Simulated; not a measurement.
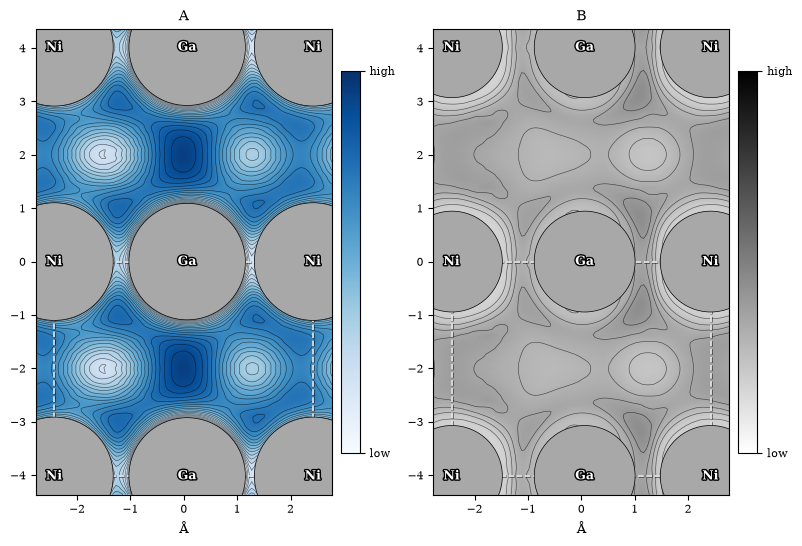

Ga3Ni2: 2 fields on the (11̄0) plane of the conventional cell, with unlabelled colour scales. Grey discs cover the atomic cores.

Space group P-3m1 (the run itself found C2/m); not relaxed (largest force 0.9 eV/Å); Hubbard U of 1.89 eV on Ni d only; the program warned that a starting moment wasn't kept; spin-polarised, but the moments vanished.

These are results of DFT, PAW plane waves, PBEsol+U, not measurements.

Q: Which field does each panel show? The fields are: electron localisation function and electrostatic potential energy of an electron.

A: Panel A: electrostatic potential energy of an electron (low next to the atoms, rising into the space between them). Panel B: electron localisation function. From the grid: Ga–Ni (2.36 Å): the ELF is about 0.35 at the midpoint.

Cost: the run behind this (5 atoms in its input) needed 2 min (wall time) on one thread (processor not recorded). The program was a development build.
